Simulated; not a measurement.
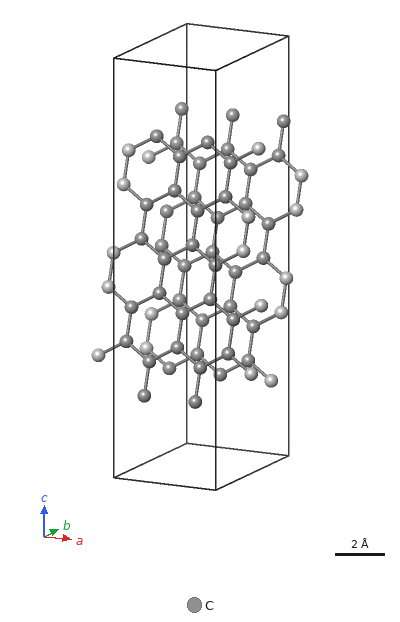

*The input geometry (ball-and-stick view of the 2 × 1 repeat of the cell, with the vacuum cut short, seen slightly off an axis; neighbours outside the cell are drawn fainter). An atom can appear more than once, as a periodic image.*

# Run report: C, single-point calculation (part 1 of 2)

The run: single-point calculation of C (slab, 22 atoms in the cell). Method and program: DFT PBEsol, scalar-relativistic, plane waves, PAW, no spin polarisation.

The structure derives from an entry of the Crystallography Open Database. It belongs to a series of runs on one base structure; here: (0 2 1) slab cut from the bulk. Figures and captions count atoms from 1; the log counts them from 0 in places.

### The program's output
```
Warning: crystal.symmetry: narrowed to the stabiliser of the k-point mesh — unitary ops 2 → 1; excluded 1 operation that carries a point of the 11×4×1 mesh (shift [0, 0, 0]) off the mesh (the run samples exactly the mesh kpoints.mp_grid names, as under crystal.symmetry.detect: false, and its converged state has the mesh's symmetry, not the crystal's; ε∞, the Born charges and the force constants of a linear response (`dielectric:` by the response, `phonons.method: dfpt`) are averaged over those of the crystal's operations that the state keeps within a tolerance, where `mesh_tensors`, `unaveraged_element` or `gamma_mean_max_change_ev_ang2` stands beside them; a row that `dielectric.field_direction` solves alone is averaged likewise, with nothing beside; a Γ-centred mesh of equal divisions is mapped onto itself by every operation and keeps the whole group, as does a half-shifted one under kpoints.further_shifts: images)
Engine: dft, x86_64-unknown-linux-gnu
Pseudopotentials: kind: paw
Pseudopotential: C, paw, valence charge 4, recommended cutoff 420 eV (normal), C.paw
Functional definition: PBEsol
  exchange = pbesol_x
  correlation = pbesol_c
Crystal: 22 atoms, lattice volume = 483.113 Å³
Basis set: ecut = 420 eV, 9377 PW (Γ), exchange–correlation on 36×108×360 points (8 copies of the dense FFT grid, shifted against one another)
Bands: 66, of which v1, the nominal top of the filled ones, is band 44 counted from 1 (43 counted from 0)
Symmetry: 1 space group operations
k-points: 23 of 44 (time reversal used)
Non-local potential: C, projectors of the file, l = 0: 2, l = 1: 2, l = 2: 1
PAW form: soft (Blöchl's): semilocal exchange-correlation on the pseudo side does not see the compensation charge
PAW frozen core: C, regenerated for the run's functional, and the local potential with it (the file was generated under x = pbe(κ = 0.804, μ = 0.2195149727645171), c = pbe(β = 0.06672455060314922))
PAW one-centre angular grid: C, 110 points (default); XC on 64 Gauss nodes
Initial density: superposition of atomic densities (neutral atoms: chi_scale 0, normalization atom), corrected by the library's trained network
Initial wavefunctions: pseudopotential atomic-orbital guess
Functional: x = pbesol(κ = 0.804, μ = 0.12345679012345678), c = pbesol(β = 0.046)
SCF iter   1: F=—  HF=-5410.920907 eV  |F-HF|=—  |Δ(HF+E_count)|=         —  Δρ=3.10e-2  dr2=1.13e1  ethr=1.77e-3  p=0.000 e·Å  D=6.79e-12 V/Å  ΔV_dip=-0.00 eV  dr2_dipole=1.48e-5  V_vac-E_F(+/−)=7.82/7.82 eV  ⟨swp⟩=10.7  Hψ=9692  notcnv=0  defer=229
efield: sawtooth ramp at fractional position 0.9800 (placed from the atoms, in the widest stretch of the axis that holds none; the zero of the levels goes with the place), width 0.0400; the density the first Hamiltonian is built on has a dipole p = 0.000 e·Å; the dipole correction subtracts the counter field D = 6.79e-12 V/Å, which shifts the + side's vacuum level by -0.00 eV against the − side's; the planar-averaged density in the ramp window peaks in size at 6.8e-5 e/Å³
preconditioner: auto → LDOS  [insulator: Δε(μ)=0.068 eV  Ē_g=13.835 eV  σ=0.050 eV  W_gap=0.66  n_scr=68 (ndim 8)  ℏωp=15.8 eV  f_vac=0.493  D(μ)=9.26/eV (n_scr^D=54)  ε∞_Penn≈2.3  β→1.0]
SCF iter   2: F=—  HF=-5410.526747 eV  |F-HF|=—  |Δ(HF+E_count)|=   3.94e-1  Δρ=1.34e-2  dr2=1.39e0  ethr=1.77e-3  p=-0.000 e·Å  D=-1.10e-4 V/Å  ΔV_dip=0.00 eV  dr2_dipole=8.23e-3  V_vac-E_F(+/−)=7.50/7.50 eV  ⟨swp⟩=2.4  Hψ=2577  notcnv=0  defer=374
SCF iter   3: F=—  HF=-5410.423463 eV  |F-HF|=—  |Δ(HF+E_count)|=   1.03e-1  Δρ=8.26e-3  dr2=5.29e-1  ethr=1.58e-3  p=-0.001 e·Å  D=-2.21e-4 V/Å  ΔV_dip=0.01 eV  dr2_dipole=2.05e-4  V_vac-E_F(+/−)=7.27/7.27 eV  ⟨swp⟩=2.0  Hψ=2101  notcnv=0  defer=374
SCF iter   4: F=—  HF=-5410.375491 eV  |F-HF|=—  |Δ(HF+E_count)|=   4.80e-2  Δρ=4.39e-3  dr2=1.62e-1  ethr=6.01e-4  p=-0.000 e·Å  D=-4.39e-5 V/Å  ΔV_dip=0.00 eV  dr2_dipole=8.90e-5  V_vac-E_F(+/−)=7.22/7.22 eV  ⟨swp⟩=2.5  Hψ=2644  notcnv=0  defer=326
SCF iter   5: F=—  HF=-5410.366091 eV  |F-HF|=—  |Δ(HF+E_count)|=   9.40e-3  Δρ=3.29e-3  dr2=1.05e-1  ethr=1.84e-4  p=-0.000 e·Å  D=-5.30e-5 V/Å  ΔV_dip=0.00 eV  dr2_dipole=7.92e-8  V_vac-E_F(+/−)=7.17/7.17 eV  ⟨swp⟩=2.3  Hψ=1935  notcnv=0  defer=326
SCF iter   6: F=—  HF=-5410.360421 eV  |F-HF|=—  |Δ(HF+E_count)|=   5.67e-3  Δρ=2.26e-3  dr2=4.38e-2  ethr=1.19e-4  p=-0.000 e·Å  D=-2.22e-5 V/Å  ΔV_dip=0.00 eV  dr2_dipole=1.42e-6  V_vac-E_F(+/−)=7.10/7.10 eV  ⟨swp⟩=1.0  Hψ=1192  notcnv=0  defer=326
SCF iter   7: F=—  HF=-5410.356298 eV  |F-HF|=—  |Δ(HF+E_count)|=   4.12e-3  Δρ=1.04e-3  dr2=1.04e-2  ethr=4.98e-5  p=-0.000 e·Å  D=-1.14e-5 V/Å  ΔV_dip=0.00 eV  dr2_dipole=2.42e-11  V_vac-E_F(+/−)=7.03/7.03 eV  ⟨swp⟩=2.8  Hψ=1860  notcnv=0  defer=326
SCF iter   8: F=—  HF=-5410.355524 eV  |F-HF|=—  |Δ(HF+E_count)|=   7.74e-4  Δρ=6.91e-4  dr2=4.92e-3  ethr=1.19e-5  p=-0.000 e·Å  D=-1.09e-5 V/Å  ΔV_dip=0.00 eV  dr2_dipole=6.32e-7  V_vac-E_F(+/−)=7.05/7.05 eV  ⟨swp⟩=2.7  Hψ=2378  notcnv=0  defer=326
SCF iter   9: F=—  HF=-5410.354889 eV  |F-HF|=—  |Δ(HF+E_count)|=   6.35e-4  Δρ=3.38e-4  dr2=1.46e-3  ethr=5.60e-6  p=-0.000 e·Å  D=-1.30e-5 V/Å  ΔV_dip=0.00 eV  dr2_dipole=7.95e-7  V_vac-E_F(+/−)=7.07/7.07 eV  ⟨swp⟩=2.3  Hψ=1988  notcnv=0  defer=326
SCF iter  10: F=—  HF=-5410.354750 eV  |F-HF|=—  |Δ(HF+E_count)|=   1.39e-4  Δρ=1.11e-4  dr2=1.63e-4  ethr=1.66e-6  p=-0.000 e·Å  D=-8.56e-6 V/Å  ΔV_dip=0.00 eV  dr2_dipole=4.32e-7  V_vac-E_F(+/−)=7.09/7.09 eV  ⟨swp⟩=2.8  Hψ=1997  notcnv=0  defer=326
SCF iter  11: F=—  HF=-5410.354777 eV  |F-HF|=—  |Δ(HF+E_count)|=   2.78e-5  Δρ=6.77e-5  dr2=4.28e-5  ethr=1.85e-7  p=-0.000 e·Å  D=-7.26e-6 V/Å  ΔV_dip=0.00 eV  dr2_dipole=2.84e-7  V_vac-E_F(+/−)=7.11/7.11 eV  ⟨swp⟩=2.1  Hψ=2232  notcnv=0  defer=326
SCF iter  12: F=—  HF=-5410.354899 eV  |F-HF|=—  |Δ(HF+E_count)|=   1.22e-4  Δρ=4.36e-5  dr2=1.41e-5  ethr=4.87e-8  p=-0.000 e·Å  D=-5.24e-6 V/Å  ΔV_dip=0.00 eV  dr2_dipole=5.43e-8  V_vac-E_F(+/−)=7.11/7.11 eV  ⟨swp⟩=2.0  Hψ=2074  notcnv=0  defer=326
SCF iter  13: F=—  HF=-5410.354903 eV  |F-HF|=—  |Δ(HF+E_count)|=   4.08e-6  Δρ=1.29e-5  dr2=1.67e-6  ethr=1.60e-8  p=-0.000 e·Å  D=-3.43e-6 V/Å  ΔV_dip=0.00 eV  dr2_dipole=1.39e-8  V_vac-E_F(+/−)=7.11/7.11 eV  ⟨swp⟩=3.0  Hψ=2048  notcnv=0  defer=326
SCF iter  14: F=—  HF=-5410.354905 eV  |F-HF|=—  |Δ(HF+E_count)|=   1.74e-6  Δρ=8.56e-6  dr2=5.84e-7  ethr=1.89e-9  p=-0.000 e·Å  D=-1.97e-6 V/Å  ΔV_dip=0.00 eV  dr2_dipole=2.17e-9  V_vac-E_F(+/−)=7.11/7.11 eV  ⟨swp⟩=2.4  Hψ=2052  notcnv=0  defer=326
SCF iter  15: F=—  HF=-5410.354905 eV  |F-HF|=—  |Δ(HF+E_count)|=   3.89e-8  Δρ=4.26e-6  dr2=1.11e-7  ethr=6.63e-10  p=-0.000 e·Å  D=-1.56e-6 V/Å  ΔV_dip=0.00 eV  dr2_dipole=3.48e-9  V_vac-E_F(+/−)=7.11/7.11 eV  ⟨swp⟩=2.0  Hψ=2100  notcnv=0  defer=326
SCF iter  16: F=-5410.354905 eV  HF=-5410.354905 eV  |F-HF|=4.33e-8  |Δ(HF+E_count)|=   1.47e-7  Δρ=1.77e-6  dr2=2.33e-8  ethr=1.14e-10  p=-0.000 e·Å  D=-1.11e-6 V/Å  ΔV_dip=0.00 eV  dr2_dipole=2.33e-9  V_vac-E_F(+/−)=7.11/7.11 eV  ⟨swp⟩=36.3  Hψ=15847  notcnv=0
SCF 1 converged in 16 iterations: F = -5410.354905 eV  dr2 = 2.33e-8
  greatest PAW one-centre occupation: 0.709 electrons in one spin orbital (limit 2), on the C atom at site 21 (counted from 0), in its partial waves of l = 0
```

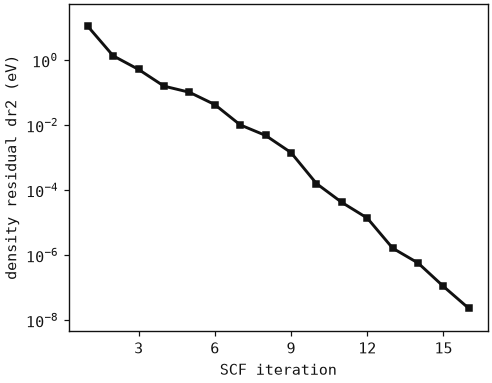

*Convergence of the self-consistent field: density residual dr2 against the SCF iteration.*

The residual falls at every step.

```
WARN: The output density's exchange-correlation potential varies sharply where the density is thin. Do not read a vacuum level from v_tot or v_xc, or from such a field of the output density. On a cell that repeats whose density bears no net charge and no dipole along the vacuum's axis use v_es (v_loc + v_h of the components); under efield.dipole_correction with no amplitude use v_es + v_field, which holds any external_charges[].barrier, or the levels of the report's work_function block, which leave it out; under a non-zero efield.amplitude the vacuum is tilted and has no level; on a cell that repeats and bears such a dipole with no correction it is tilted too, and efield.dipole_correction with no amplitude gives each side of its ramp a level where efield: is served; in a cell that repeats whose density bears a net charge (total_charge, or a fill off its count) it is curved and has none; of a slab under crystal.periodic whose density bears no net charge use v_es, which has a level on each side, short of where the two are joined; of another it falls or rises all the way out and has none; of a slab beside external_charges read slab_vacuum_level instead, which it has where they leave it neutral. The grid or the basis barely resolves most such structure, and the values can differ between equally converged runs; as a rule a tighter scf.convergence.dr2_threshold does not remove it. Where the density itself ripples (under the LDA too) a higher basis.ecutwfc lessens it. The files hold the spikes' plane waves up to the density's cutoff. Files: v_tot_of_output_density and the like, and their columns of v_z.tsv (output.write_potential); v_xc_of_output_density and the like, and their columns of v_comp_z.tsv (output.write_potential_components). Measured: with its Gaussian average of σ = 0.25 Å subtracted twice, the exchange-correlation potential is over 0.1 eV at 113 of the grid points where the equally averaged density (valence and model cores) is under 1e-3 e/Å³, and 0.266 eV at the most among them, at an averaged density of 1.5e-7 e/Å³. The input density's (outcome.potential() and, of a run that writes arrays, v_tot and v_xc) is over 0.1 eV, so measured, at 108 points of its own thin density, 0.237 eV at the most. See output.write_potential in the manual, Limitations
SCF converged after 16 iterations
Free energy (F): -5410.354905 eV
Harris-Foulkes:  -5410.354905 eV  (|F-HF|=4.33e-8)
Internal energy: -5410.340383 eV  (E = F + TS)
E sigma→0 (E₀):  -5410.347644 eV
Entropy (-TS):   -0.014522 eV (-0.660 meV/atom)
Fermi energy:    -1.427741 eV
Dipole field:    D = 0.000041 V/Å  (p = 0.000109 e·Å, saw-weighted, corrected)
Work function:   Φ+ = 7.1125 eV   Φ− = 7.1136 eV
Levels:          The Fermi level and band energies are counted from a zero that moves with the ramp; work functions are not
--- Per-component energies (eV) ---
  E_band       = -870.043242
  E_kinetic    = 1955.573364
  E_local      = -52960.930104  (includes V_loc(G=0)·N_el)
  E_nonlocal   = 605.771139
  E_hartree    = 25479.302409
  E_xc         = -1033.069792
  E_vxc        = -1282.564088  (∫ρ·V_xc dr)
  E_paw        = -2095.599808  (= ΣΔE_a)
  E_vpaw       = -146.506065  (= ΣTr[D̂ρ^β])
  E_aug_tail   = 0.000166  (compensation charges beyond the density's cutoff)
  E_efield     = 0.000000  (sawtooth field / dipole correction)
  E_vefield    = 0.000000  (∫n·V_field dr)
  E_ewald      = 22638.148031
  E_core_change = 0.464211  (= ΣΔE_core)
  E_smearing   = -0.014522  (= −TS)
  E_closure    = -0.000000  (closes the sum)
  Σ components = -5410.354905   (vs F -5410.354905, Δ=0.00e0)
--- Forces (eV/Å), atoms counted from 1 ---
  atom   1  C     -0.00000643     0.41371713     1.33584621
  atom   2  C      0.00007444     0.39402427     1.78591181
  atom   3  C     -0.00008964    -0.65458589    -2.55711542
  atom   4  C      0.00002347    -0.47318823    -1.69248050
  atom   5  C     -0.00002490     0.16152821     0.62630686
  atom   6  C      0.00001645     0.25237768     0.77676392
  atom   7  C     -0.00000345    -0.02986350    -0.07538682
  atom   8  C      0.00000833    -0.11119917    -0.36758378
  atom   9  C     -0.00000848     0.05468657     0.18342792
  atom  10  C      0.00000242    -0.00759388     0.01358790
  atom  11  C     -0.00000852     0.04342314     0.12722484
  atom  12  C      0.00000860    -0.04342099    -0.12721368
  atom  13  C     -0.00000252     0.00758797    -0.01359715
  atom  14  C      0.00000857    -0.05468773    -0.18343761
  atom  15  C     -0.00000853     0.11120442     0.36759430
  atom  16  C      0.00000303     0.02986357     0.07541292
  atom  17  C     -0.00001616    -0.25236337    -0.77669158
  atom  18  C      0.00002436    -0.16153128    -0.62631827
  atom  19  C     -0.00002304     0.47319783     1.69250944
  atom  20  C      0.00008680     0.65455664     2.55703387
  atom  21  C     -0.00007230    -0.39403847    -1.78596457
  atom  22  C      0.00000635    -0.41371870    -1.33586427
  max |Σ_I F_I| component: 3.36e-5 eV/Å
--- Stress (GPa, compression-positive) ---
       -1.280352       0.000216      -0.000078
        0.000216      -0.358440      -0.355141
       -0.000078      -0.355140      -1.347139
  P = ⅓ Tr σ = -0.9953 GPa (-9.953 kbar)
--- Band table (eV; the first three rows and the last of 23) ---
```

Run time: the PBEsol single point behind this (22 atoms in its input) took 38 s of wall time on 2 threads of Intel Xeon 6975P-C (Granite Rapids), with a peak memory of 1 GiB. The command was `dft run input.yaml --threads 2 --pin off --max-ram 5120MiB --backend cpu --events-out ev --progress --plain --runs-dir out`. The host was shared, so the time is rough. The program was a development build.
